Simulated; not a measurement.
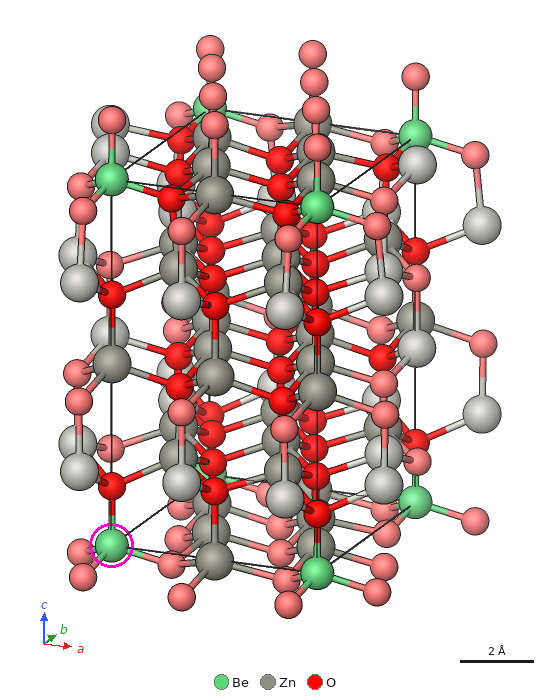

Drawn in the ball-and-stick manner and seen slightly off an axis. The edges of the cell (the run's own, in a reduced setting) are marked. Every bond is drawn to its end, so some atoms lie outside the box, in fainter colours.

The composition is BeZn$_{23}$O$_{24}$.

Q: Give the coordination environment of Zn.

A: Each Zn has four O in a distorted tetrahedral arrangement at about 2.0 to 2.1 Å.

Q: What element is marked by the ring, and how is it coordinated?

A: It is the only beryllium atom in the cell, bonded to four O in a tetrahedral arrangement at about 1.7 Å.

Q: What extended units do the bonds make?

A: The bonds build a three-dimensional framework.

The cell started as a measured structure from the Crystallography Open Database, repeated into a supercell with a point defect put in. The atoms were relaxed in a fixed cell with DFT, PBE, plane-wave PAW, scalar-relativistic, frozen cores.

The run behind this (48 atoms in its input) needed 7.7 min on 4 threads of Intel Xeon Platinum 8259CL (Skylake/Cascade Lake), with a peak memory of 4.9 GiB. The host was shared, so the time is rough. The program was a development build.
